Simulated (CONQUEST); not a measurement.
# Converge calculation, with input and output: ZnSe

The run: converge calculation of ZnSe (4 atoms in the cell). Method and program: Kohn-Sham DFT of a periodic cell, PBE, PseudoDojo NC PBE, no spin polarisation (CONQUEST 1.3).

The structure derives from an entry of the Crystallography Open Database. It belongs to a series of runs on one base structure; here: k_mesh = [5, 5, 4].

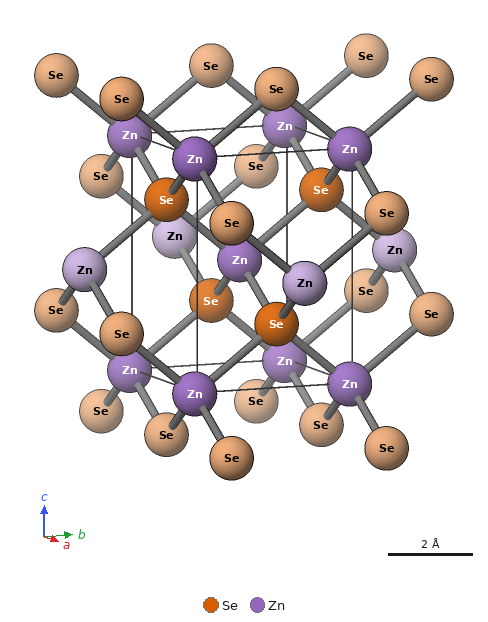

Fig. 1: The structure (ball-and-stick view of the cell of the calculation, seen slightly off an axis; neighbours outside the cell are drawn fainter).

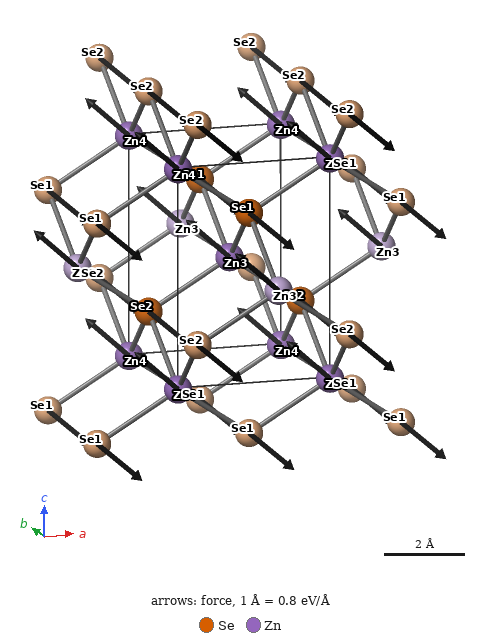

Fig. 2: Forces on the atoms as black arrows (ball-and-stick view of the cell of the calculation, seen slightly off an axis; neighbours outside the cell are drawn fainter; atoms are numbered from 1 in the order of the input). The largest act on Se1, Se2 (1.18 eV/Å); Zn3, Zn4 (1.17 eV/Å). The geometry is not a stationary point of this energy.

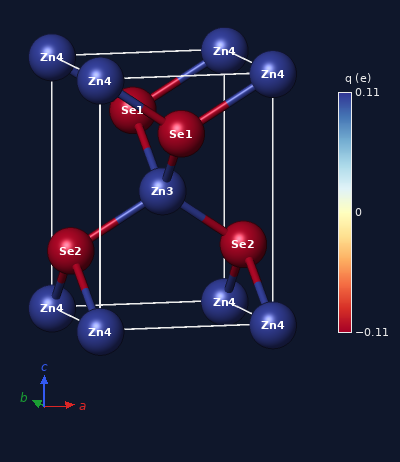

Fig. 3: Mulliken charges, as the colour of each atom (ball-and-stick view of the cell of the calculation, seen slightly off an axis; atoms are numbered from 1 in the order of the input). By element: Se −0.11 and Zn +0.11 e.

The input and output of the run follow.

### Input
```
IO.Title ZnSe
IO.Coordinates coords.dat
IO.FractionalAtomicCoords T
IO.Iprint 2
IO.Iprint_init 1
General.NumberOfSpecies 2
General.PseudopotentialType hamann
AtomMove.TypeOfRun static
AtomMove.FullStress T
Grid.GridCutoff 120
DM.SolutionMethod diagon
Diag.MPMesh T
Diag.GammaCentred T
Diag.MPMeshX 5
Diag.MPMeshY 5
Diag.MPMeshZ 4
Diag.kT 0.00183747
minE.SCTolerance 1e-6
SC.MaxIters 100
IO.AtomChargeOutput T
%block ChemicalSpeciesLabel
1 78.960 Se
2 65.390 Zn
%endblock
```

Launched with:
```bash
OMP_NUM_THREADS=1 Conquest
```

### The program's output
```
Simulation cell dimensions:     7.5733 a0 x     7.5733 a0 x    10.7102 a0

      Atomic coordinates (a0)
         Atom         X         Y         Z  Species
            1    3.6130    0.1680    8.2254        1
            2    7.3996    3.9546    2.8703        1
            3    3.7720    3.6763    5.3028        2
            4    7.5586    7.4630   10.6579        2

         Monkhorst-Pack mesh:   5 x   5 x   4 gamma-centred
        This calculation includes non-local pseudopotentials,
         with a maximum core radius of      6.36632333

    Job title: ZnSe
    Job to be run: static calculation

    Ground state search:
      Support functions represented with PAO basis
      1:1 PAO to SF mapping
      Non-spin-polarised electrons
      Solving for the K matrix using diagonalisation
      Using Fermi-Dirac smearing

    Integration grid size:     40 x   40 x   60

    Integration grid spacing:  0.189 a0 x 0.189 a0 x 0.179 a0

    Number of species:  2
    --------------------------------------------------------
    |   #  mass (au)  Charge (e)  SF Rad (a0)  NSF  Label  |
    --------------------------------------------------------
    |   1     78.960      16.000        6.627   18  Se     |
    |   2     65.390      20.000        6.627   19  Zn     |
    --------------------------------------------------------
          SCF tolerance:                 0.00000100
          SCF iterations:               100

    The functional used will be GGA PBE96

           radial cut-off to be used is taken to be max PAO cut-off radius for this species:    6.366323

           greatest ang. mom. for making density from PAOs:  2

           radial cut-off to be used is taken to be max PAO cut-off radius for this species:    6.252882

           greatest ang. mom. for making density from PAOs:  2
    Minimum blocs/proc is     1500. Maximum blocs/proc is     1500
    set_atom_dens: In set_atomic_density, electrons :      72.000000000000
 matrix_size & matrix_size_padH =           74          74

    Screened ion int: energy:    -545.101599268385 Ha

    new_SC_potl: Starting.  Tolerance:  0.10000E-05

    PulayMixSC: Starting Pulay mixing, A_up =  0.500 A_dn =  0.500
    PulayMixSC: Spin non-polarised calculation.
          Harris-Foulkes Energy            :      -660.620976694764522 Ha
          (TS=0 as O(N) or entropic contribution is negligible)
          DFT Total Energy                 :      -660.556207494081946 Ha
          Total number of electrons        :        71.999999999999858
    PulayMixSC: Pulay iteration     1 residual:              0.14285E-02
          Harris-Foulkes Energy            :      -660.592264513824148 Ha
          (TS=0 as O(N) or entropic contribution is negligible)
          DFT Total Energy                 :      -660.590756220282287 Ha
          Total number of electrons        :        72.000021711511877
    PulayMixSC: Pulay iteration     2 residual:              0.54966E-03
          Harris-Foulkes Energy            :      -660.591496302002838 Ha
          (TS=0 as O(N) or entropic contribution is negligible)
          DFT Total Energy                 :      -660.591395162141225 Ha
          Total number of electrons        :        72.000031984062801
    PulayMixSC: Pulay iteration     3 residual:              0.26354E-03
          Harris-Foulkes Energy            :      -660.591416740315026 Ha
          (TS=0 as O(N) or entropic contribution is negligible)
          DFT Total Energy                 :      -660.591414919877707 Ha
          Total number of electrons        :        72.000044069248943
    PulayMixSC: Pulay iteration     4 residual:              0.16258E-04
          Harris-Foulkes Energy            :      -660.591415361880536 Ha
          (TS=0 as O(N) or entropic contribution is negligible)
          DFT Total Energy                 :      -660.591415227736661 Ha
          Total number of electrons        :        72.000044164349319
    PulayMixSC: Pulay iteration     5 residual:              0.64294E-05
          Harris-Foulkes Energy            :      -660.591415249453803 Ha
          (TS=0 as O(N) or entropic contribution is negligible)
          DFT Total Energy                 :      -660.591415247042391 Ha
          Total number of electrons        :        72.000044331073340
    PulayMixSC: Pulay iteration     6 residual:              0.38309E-06
    PulayMixSC: Reached SCF tolerance of  0.38309E-06 after      6 iterations
      | Number of electrons      =        72.000044
      |* band energy as 2Tr[K.H] =      -109.170123878235927 Ha
      |  screened ion-ion energy =      -545.101599268384689 Ha
      |  Ha correction           =         2.382563014253829 Ha
      |  XC correction           =        -8.702262905403909 Ha
      |* Harris-Foulkes energy   =      -660.591415249453803 Ha
      |* DFT total energy        =      -660.591415247042391 Ha
      |  estimated accuracy      =        -0.000000002411412 Ha

    force: Forces on atoms (Ha/a0)
    force:  Atom   X              Y              Z
    force:     1   0.0152563096  -0.0103895949  -0.0136928451
    force:     2   0.0152563096  -0.0103895949  -0.0136928451
    force:     3  -0.0148567186   0.0099274074   0.0139374418
    force:     4  -0.0148567186   0.0099274074   0.0139374418

    force: Maximum force :        0.01525631(Ha/a0) on atom         2 in x direction
    force: Force Residual:        0.02282236 Ha/a0
    force: Total stress:         -8.68495629    -0.42805815     2.85660705 GPa
                            -0.42805815    -2.40271786     2.42159216
                             2.85660705     2.42159216    -5.20379560
    force: Average pressure:      5.43048992 GPa

    force: Finished force
    get_E_and_F: Change in energy during last step of electronic optimisation:  0.11243E-06

    BIBLIOGRAPHY: Please consider citing the following references in the conquest.bib file

    CONQUEST:         Bowler2002pt, Miyazaki2004, Nakata2020
    Basis:            Bowler2019
    DM:               Bowler:2006xr
    Pseudopotentials: Hamann2013, Bowler2019
    XC functional:    Perdew1996
```

### Summary

| quantity | value |
| --- | --- |
| outcome | converged |
| space group (tolerance 0.01 Å) | P1 (1) |
| electrons treated | 72 |
| free energy | −17975.6082 eV |
| Fermi energy of the self-consistent step | −4.071 eV |
| gap on the k-point mesh | 1.30 eV |
| pressure | 5.43 GPa |
| largest force (length of the vector) | 1.182 eV/Å |
| hardware | 1 thread of Intel Xeon @ 2.50GHz (Skylake/Cascade Lake), 16 GiB of memory available, shared host |
| wall time | 72 s |
| peak memory | 0.59 GiB |
